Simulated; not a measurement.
**Geometry relaxation of ZnO (part 1 of 2)**

The run: geometry relaxation of ZnO (P6₃mc, 4 atoms in the cell). Method and program: DFT PBEsol, scalar-relativistic, plane waves, PAW, no spin polarisation.

The structure derives from an entry of the Crystallography Open Database. Figures and captions count atoms from 1; the log counts them from 0 in places.

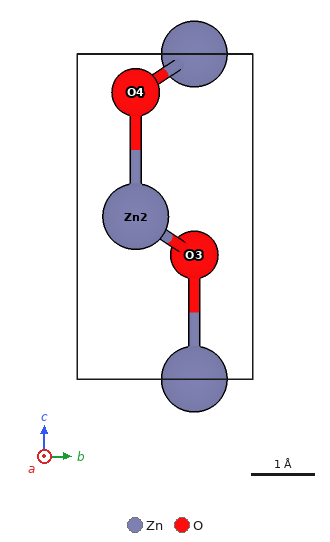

*The structure as given in the input (ball-and-stick view of the cell of the calculation, along the a axis; atoms are numbered from 1 in the order of the input). An atom can appear more than once, as a periodic image.*

Near neighbours in the periodic cell (some may lie outside the picture): Zn has 4 O at 1.97 to 1.99 Å; O has 4 Zn at 1.97 to 1.99 Å.

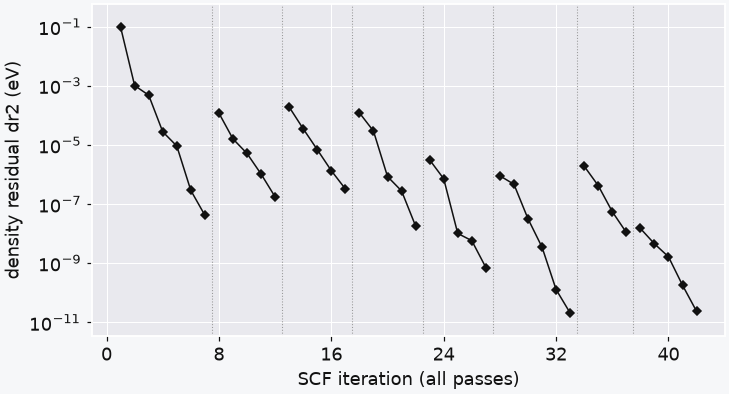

*Convergence of the self-consistent field: density residual dr2 against the SCF iteration. The dotted lines part the SCF passes of the relaxation: geometry steps, rejected trials and re-solves on a re-selected basis.*

The 8 passes take 4 to 7 iterations each, 42 in all.

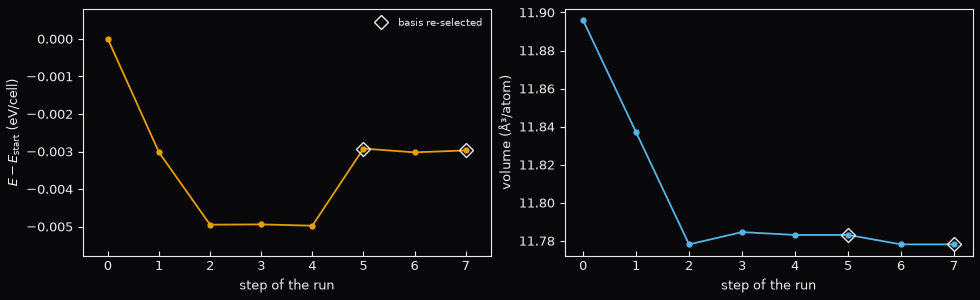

*Progress of the relaxation, step by step (the first geometry is step 0 here and step 1 in the log).*

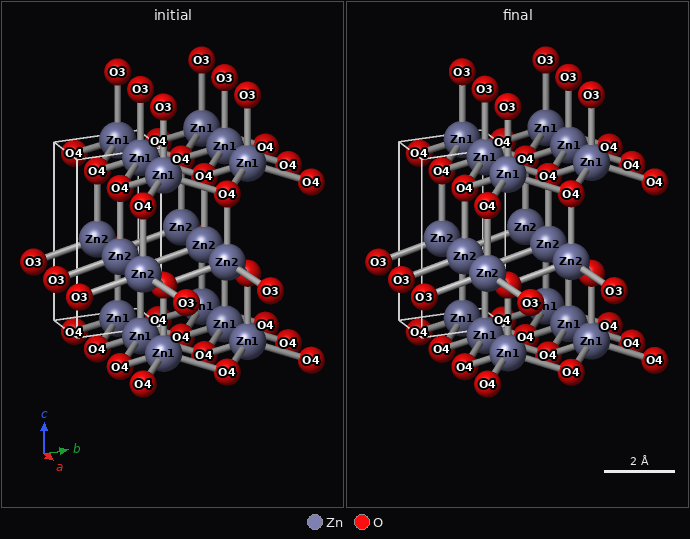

*Before (left) and after (right) the relaxation, at one scale (ball-and-stick view of the cell of the calculation, repeated 3 × 2 × 1, with bonded neighbours outside it, seen slightly off an axis).*

Over 5 geometry steps the energy falls by 3.0 meV per cell of the calculation. Largest force component: 0.034 eV/Å at the start, under 0.0001 eV/Å at the end. The pressure goes from −1.42 to 0.00 GPa. The largest moves relative to the cell, 0.008 Å, are those of Zn1, Zn2, O3 and O4. By element the largest moves are O 0.008 Å, Zn 0.008 Å. The drawn cell changes as follows: a = b 3.249 → 3.230 Å (−0.6 %), c 5.204 → 5.214 Å (+0.2 %); the volume changes by −1.0 %. Distances before and after: Zn1–O3 1.988 → 1.976 Å, Zn1–O4 1.974 → 1.969 Å. The space group stays P6_3mc (No. 186). The energy change given includes the shifts at the re-selections in mid-walk, which come without any move. A last SCF at the same geometry on a re-selected plane-wave basis shifts the energy by +0.1 meV per cell of the calculation. (Atoms are counted from 1 in the order of the input.)

The input that produced these results follows, with the program's output.

Input:
```yaml
crystal:
  lattice:
    - [3.2493987239, 0.0, 0.0]
    - [-1.6246993619, 2.8140618419, 0.0]
    - [0.0, 0.0, 5.2038]
  atoms:
    - { symbol: Zn, position: [0.3333333333, 0.6666666667, 0.0] }
    - { symbol: Zn, position: [0.6666666667, 0.3333333333, 0.5] }
    - { symbol: O, position: [0.3333333333, 0.6666666667, 0.3821] }
    - { symbol: O, position: [0.6666666667, 0.3333333333, 0.8821] }
basis:
  ecutwfc: 420
kpoints:
  mp_grid: { grid: [12, 12, 6] }
hamiltonian:
  xc: pbesol
scf:
  occupations: { method: gaussian, width: 0.02 }
output:
  forces: true
  stress: true
  eigenvalues: true
relax:
  adjacent_minimum: "off"
  f_tol: 0.005
  max_steps: 80
  cell: { stress_tol: 0.05 }
```

Command:
```bash
dft run input.yaml --threads 2 --pin off --max-ram 5120MiB --backend cpu --events-out ev --progress --plain --runs-dir out
```

The program's output:
```
Engine: dft, aarch64-unknown-linux-gnu
Pseudopotentials: kind: paw
Pseudopotential: Zn, paw, valence charge 12, recommended cutoff 420 eV (normal), Zn.paw
Pseudopotential: O, paw, valence charge 6, recommended cutoff 420 eV (normal), O.paw
Functional definition: PBEsol
  exchange = pbesol_x
  correlation = pbesol_c
Crystal: 4 atoms, lattice volume = 47.584 Å³
Basis set: ecut = 420 eV, 941 PW (Γ), exchange–correlation on 48×48×72 points (8 copies of the dense FFT grid, shifted against one another)
Bands: 22, of which v1, the nominal top of the filled ones, is band 18 counted from 1 (17 counted from 0)
Symmetry: 12 space group operations
Space group: P63mc (ITA 186), of the structure as read, at distance tolerance 3.6e-5 Å
k-points: 76 of 864 (time reversal used)
Non-local potential: Zn, projectors of the file, l = 0: 2, l = 1: 2, l = 2: 3, l = 3: 1
Non-local potential: O, projectors of the file, l = 0: 2, l = 1: 2, l = 2: 1
PAW form: soft (Blöchl's): semilocal exchange-correlation on the pseudo side does not see the compensation charge
PAW frozen core: Zn, regenerated for the run's functional, and the local potential with it (the file was generated under x = pbe(κ = 0.804, μ = 0.2195149727645171), c = pbe(β = 0.06672455060314922))
PAW frozen core: O, regenerated for the run's functional, and the local potential with it (the file was generated under x = pbe(κ = 0.804, μ = 0.2195149727645171), c = pbe(β = 0.06672455060314922))
PAW one-centre angular grid: Zn, 590 points (default); XC on 64 Gauss nodes
PAW one-centre angular grid: O, 110 points (default); XC on 64 Gauss nodes
Initial density: superposition of atomic densities (neutral atoms: chi_scale 0, normalization atom), corrected by the library's trained network
Initial wavefunctions: pseudopotential atomic-orbital guess
Functional: x = pbesol(κ = 0.804, μ = 0.12345679012345678), c = pbesol(β = 0.046)
SCF iter   1: F=—  HF=-7684.279967 eV  |F-HF|=—  |Δ(HF+E_count)|=         —  Δρ=1.58e-2  dr2=9.56e-2  ethr=1.77e-3  ⟨swp⟩=6.0  Hψ=7495  notcnv=0
preconditioner: auto → Resta (q_TF=auto, 2.604 Å⁻¹)  ε∞=7.6  [insulator: Δε(μ)=0.560 eV  Ē_g=12.545 eV  σ=0.020 eV  W_gap=1.00  n_scr=22 (ndim 8)  ℏωp=32.3 eV  f_vac=0.036  D(μ)=0.00/eV (n_scr^D=0)  ε∞_Penn≈7.6]
SCF iter   2: F=—  HF=-7684.255138 eV  |F-HF|=—  |Δ(HF+E_count)|=   2.48e-2  Δρ=2.10e-3  dr2=1.01e-3  ethr=2.65e-4  ⟨swp⟩=3.0  Hψ=3910  notcnv=0
SCF iter   3: F=—  HF=-7684.255141 eV  |F-HF|=—  |Δ(HF+E_count)|=   2.49e-6  Δρ=1.15e-3  dr2=4.78e-4  ethr=2.80e-6  ⟨swp⟩=1.1  Hψ=1721  notcnv=0
SCF iter   4: F=—  HF=-7684.255144 eV  |F-HF|=—  |Δ(HF+E_count)|=   2.88e-6  Δρ=2.31e-4  dr2=2.77e-5  ethr=1.33e-6  ⟨swp⟩=2.0  Hψ=2821  notcnv=0
SCF iter   5: F=—  HF=-7684.255143 eV  |F-HF|=—  |Δ(HF+E_count)|=   1.06e-6  Δρ=1.77e-4  dr2=9.14e-6  ethr=7.70e-8  ⟨swp⟩=2.0  Hψ=2888  notcnv=0
SCF iter   6: F=—  HF=-7684.255136 eV  |F-HF|=—  |Δ(HF+E_count)|=   6.09e-6  Δρ=2.93e-5  dr2=2.87e-7  ethr=2.54e-8  ⟨swp⟩=2.0  Hψ=2888  notcnv=0
SCF iter   7: F=-7684.255137 eV  HF=-7684.255137 eV  |F-HF|=7.96e-8  |Δ(HF+E_count)|=   3.54e-7  Δρ=9.83e-6  dr2=4.16e-8  ethr=2.78e-10  ⟨swp⟩=5.2  Hψ=7497  notcnv=0
SCF 1 converged in 7 iterations: F = -7684.255137 eV  dr2 = 4.16e-8
  greatest PAW one-centre occupation: 0.987 electrons in one spin orbital (limit 2), on the Zn atom at site 1 (counted from 0), in its partial waves of l = 2
relax step   1: F+E_penalty+E_count = -7684.25513688 eV  Δ(F+E_penalty+E_count) = +0.000e0 eV  max|allowed force component| = 3.427e-2 eV/Å  Δτ_max = 0.0000 Å  P = -1.423 GPa  Ω = 47.584 Å³  (7 SCF iters, dr2 threshold 1.00e-7 eV, accepted)
Crystal: 4 atoms, lattice volume = 47.348 Å³
Initial density: handed on by an earlier stage of this run
Initial wavefunctions: those handed on with the density
iter 1 solved again at ethr=3.51e-7 eV; its pass at ethr=3.10e-3 eV (dr2=1.26e-4 eV) is discarded
SCF iter   1: F=—  HF=-7684.258213 eV  |F-HF|=—  |Δ(HF+E_count)|=         —  Δρ=6.26e-4  dr2=1.18e-4  ethr=3.51e-7  ⟨swp⟩=2.4  Hψ=8517  notcnv=0
preconditioner: auto → Resta (q_TF=auto, 2.606 Å⁻¹)  ε∞=7.6  [insulator: Δε(μ)=0.709 eV  Ē_g=12.629 eV  σ=0.020 eV  W_gap=1.00  n_scr=22 (ndim 8)  ℏωp=32.4 eV  f_vac=0.031  D(μ)=0.00/eV (n_scr^D=0)  ε∞_Penn≈7.6]
SCF iter   2: F=—  HF=-7684.258159 eV  |F-HF|=—  |Δ(HF+E_count)|=   5.33e-5  Δρ=2.61e-4  dr2=1.59e-5  ethr=3.28e-7  ⟨swp⟩=2.0  Hψ=2880  notcnv=0
SCF iter   3: F=—  HF=-7684.258157 eV  |F-HF|=—  |Δ(HF+E_count)|=   2.53e-6  Δρ=1.14e-4  dr2=5.10e-6  ethr=4.41e-8  ⟨swp⟩=2.8  Hψ=3148  notcnv=0
SCF iter   4: F=—  HF=-7684.258157 eV  |F-HF|=—  |Δ(HF+E_count)|=   2.17e-7  Δρ=5.85e-5  dr2=1.03e-6  ethr=1.42e-8  ⟨swp⟩=2.0  Hψ=2863  notcnv=0
SCF iter   5: F=-7684.258157 eV  HF=-7684.258157 eV  |F-HF|=4.80e-8  |Δ(HF+E_count)|=   5.64e-8  Δρ=2.18e-5  dr2=1.74e-7  ethr=1.11e-9  ⟨swp⟩=5.3  Hψ=7517  notcnv=0
SCF 2 converged in 5 iterations: F = -7684.258157 eV  dr2 = 1.74e-7
relax step   2: F+E_penalty+E_count = -7684.25815709 eV  Δ(F+E_penalty+E_count) = -3.020e-3 eV  max|allowed force component| = 3.383e-2 eV/Å  Δτ_max = 0.0017 Å  P = -0.687 GPa  Ω = 47.348 Å³  energy of the carried Pulay correction = +1.112e-3 eV  (5 SCF iters, dr2 threshold 4.00e-7 eV, accepted)
Crystal: 4 atoms, lattice volume = 47.113 Å³
iter 1 solved again at ethr=5.39e-7 eV; its pass at ethr=3.10e-3 eV (dr2=1.94e-4 eV) is discarded
SCF iter   1: F=—  HF=-7684.260164 eV  |F-HF|=—  |Δ(HF+E_count)|=         —  Δρ=8.80e-4  dr2=1.90e-4  ethr=5.39e-7  ⟨swp⟩=2.3  Hψ=8550  notcnv=0
preconditioner: auto → Resta (q_TF=auto, 2.609 Å⁻¹)  ε∞=7.6  [insulator: Δε(μ)=0.712 eV  Ē_g=12.665 eV  σ=0.020 eV  W_gap=1.00  n_scr=22 (ndim 8)  ℏωp=32.5 eV  f_vac=0.030  D(μ)=0.00/eV (n_scr^D=0)  ε∞_Penn≈7.6]
SCF iter   2: F=—  HF=-7684.260092 eV  |F-HF|=—  |Δ(HF+E_count)|=   7.19e-5  Δρ=4.07e-4  dr2=3.49e-5  ethr=5.27e-7  ⟨swp⟩=2.5  Hψ=3076  notcnv=0
SCF iter   3: F=—  HF=-7684.260085 eV  |F-HF|=—  |Δ(HF+E_count)|=   6.97e-6  Δρ=1.32e-4  dr2=6.89e-6  ethr=9.71e-8  ⟨swp⟩=2.2  Hψ=2664  notcnv=0
SCF iter   4: F=—  HF=-7684.260085 eV  |F-HF|=—  |Δ(HF+E_count)|=   1.08e-7  Δρ=6.48e-5  dr2=1.34e-6  ethr=1.91e-8  ⟨swp⟩=2.0  Hψ=2882  notcnv=0
SCF iter   5: F=-7684.260085 eV  HF=-7684.260086 eV  |F-HF|=2.59e-8  |Δ(HF+E_count)|=   2.70e-7  Δρ=2.79e-5  dr2=3.23e-7  ethr=1.11e-9  ⟨swp⟩=5.6  Hψ=7642  notcnv=0
SCF 3 converged in 5 iterations: F = -7684.260085 eV  dr2 = 3.23e-7
  greatest PAW one-centre occupation: 0.987 electrons in one spin orbital (limit 2), on the Zn atom at site 0 (counted from 0), in its partial waves of l = 2
relax step   3: F+E_penalty+E_count = -7684.26008548 eV  Δ(F+E_penalty+E_count) = -1.928e-3 eV  max|allowed force component| = 2.357e-2 eV/Å  Δτ_max = 0.0032 Å  P = +0.066 GPa  Ω = 47.113 Å³  energy of the carried Pulay correction = +2.232e-3 eV  (5 SCF iters, dr2 threshold 4.00e-7 eV, accepted)
Crystal: 4 atoms, lattice volume = 47.138 Å³
iter 1 solved again at ethr=3.37e-7 eV; its pass at ethr=3.10e-3 eV (dr2=1.21e-4 eV) is discarded
SCF iter   1: F=—  HF=-7684.260141 eV  |F-HF|=—  |Δ(HF+E_count)|=         —  Δρ=8.01e-4  dr2=1.21e-4  ethr=3.37e-7  ⟨swp⟩=2.0  Hψ=8438  notcnv=0
preconditioner: auto → Resta (q_TF=auto, 2.608 Å⁻¹)  ε∞=7.6  [insulator: Δε(μ)=0.704 eV  Ē_g=12.656 eV  σ=0.020 eV  W_gap=1.00  n_scr=22 (ndim 8)  ℏωp=32.5 eV  f_vac=0.030  D(μ)=0.00/eV (n_scr^D=0)  ε∞_Penn≈7.6]
SCF iter   2: F=—  HF=-7684.260098 eV  |F-HF|=—  |Δ(HF+E_count)|=   4.29e-5  Δρ=3.87e-4  dr2=2.93e-5  ethr=3.37e-7  ⟨swp⟩=2.0  Hψ=2817  notcnv=0
SCF iter   3: F=—  HF=-7684.260076 eV  |F-HF|=—  |Δ(HF+E_count)|=   2.21e-5  Δρ=4.75e-5  dr2=8.48e-7  ethr=8.15e-8  ⟨swp⟩=2.0  Hψ=2808  notcnv=0
SCF iter   4: F=—  HF=-7684.260077 eV  |F-HF|=—  |Δ(HF+E_count)|=   3.03e-7  Δρ=2.67e-5  dr2=2.77e-7  ethr=2.36e-9  ⟨swp⟩=2.0  Hψ=3020  notcnv=0
SCF iter   5: F=-7684.260077 eV  HF=-7684.260077 eV  |F-HF|=3.79e-9  |Δ(HF+E_count)|=   4.58e-9  Δρ=6.28e-6  dr2=1.80e-8  ethr=9.80e-11  ⟨swp⟩=3.0  Hψ=7591  notcnv=0
SCF 4 converged in 5 iterations: F = -7684.260077 eV  dr2 = 1.80e-8
relax step   4: F+E_penalty+E_count = -7684.26007663 eV  Δ(F+E_penalty+E_count) = +8.847e-6 eV  max|allowed force component| = 6.356e-3 eV/Å  Δτ_max = 0.0035 Å  P = -0.019 GPa  Ω = 47.138 Å³  energy of the carried Pulay correction = +2.109e-3 eV  (5 SCF iters, dr2 threshold 3.53e-8 eV, accepted)
Crystal: 4 atoms, lattice volume = 47.132 Å³
iter 1 solved again at ethr=8.48e-9 eV; its pass at ethr=3.10e-3 eV (dr2=3.05e-6 eV) is discarded
SCF iter   1: F=—  HF=-7684.260124 eV  |F-HF|=—  |Δ(HF+E_count)|=         —  Δρ=1.26e-4  dr2=3.10e-6  ethr=8.48e-9  ⟨swp⟩=2.4  Hψ=7814  notcnv=0
preconditioner: auto → Resta (q_TF=auto, 2.608 Å⁻¹)  ε∞=7.6  [insulator: Δε(μ)=0.705 eV  Ē_g=12.658 eV  σ=0.020 eV  W_gap=1.00  n_scr=22 (ndim 8)  ℏωp=32.5 eV  f_vac=0.030  D(μ)=0.00/eV (n_scr^D=0)  ε∞_Penn≈7.6]
SCF iter   2: F=—  HF=-7684.260112 eV  |F-HF|=—  |Δ(HF+E_count)|=   1.26e-5  Δρ=5.95e-5  dr2=7.13e-7  ethr=8.48e-9  ⟨swp⟩=2.5  Hψ=2747  notcnv=0
SCF iter   3: F=—  HF=-7684.260112 eV  |F-HF|=—  |Δ(HF+E_count)|=   2.49e-7  Δρ=5.61e-6  dr2=1.01e-8  ethr=1.98e-9  ⟨swp⟩=2.0  Hψ=2825  notcnv=0
SCF iter   4: F=—  HF=-7684.260112 eV  |F-HF|=—  |Δ(HF+E_count)|=   1.10e-8  Δρ=5.04e-6  dr2=5.75e-9  ethr=7.01e-12  ⟨swp⟩=5.0  Hψ=7094  notcnv=0
SCF iter   5: F=-7684.260112 eV  HF=-7684.260112 eV  |F-HF|=5.70e-10  |Δ(HF+E_count)|=   2.84e-9  Δρ=1.35e-6  dr2=7.12e-10  ethr=7.01e-12  ⟨swp⟩=3.0  Hψ=7470  notcnv=0
SCF 5 converged in 5 iterations: F = -7684.260112 eV  dr2 = 7.12e-10
relax step   5: F+E_penalty+E_count = -7684.26011168 eV  Δ(F+E_penalty+E_count) = -3.505e-5 eV  max|allowed force component| = 3.138e-5 eV/Å  Δτ_max = 0.0005 Å  P = -0.000 GPa  Ω = 47.132 Å³  energy of the carried Pulay correction = +2.137e-3 eV  (5 SCF iters, dr2 threshold 2.53e-9 eV, accepted)
Initial wavefunctions: pseudopotential atomic-orbital guess (no wavefunctions were taken with the density)
iter 1 solved again at ethr=1.43e-7 eV; its pass at ethr=3.10e-3 eV (dr2=5.15e-5 eV) is discarded
```

A run of the PBEsol cell relaxation behind this (4 atoms in its input) took 19 s on 2 threads of Intel Xeon Platinum 8581C (Emerald Rapids), with a peak memory of 0.45 GiB. The host was shared with other jobs. The program was a development build.
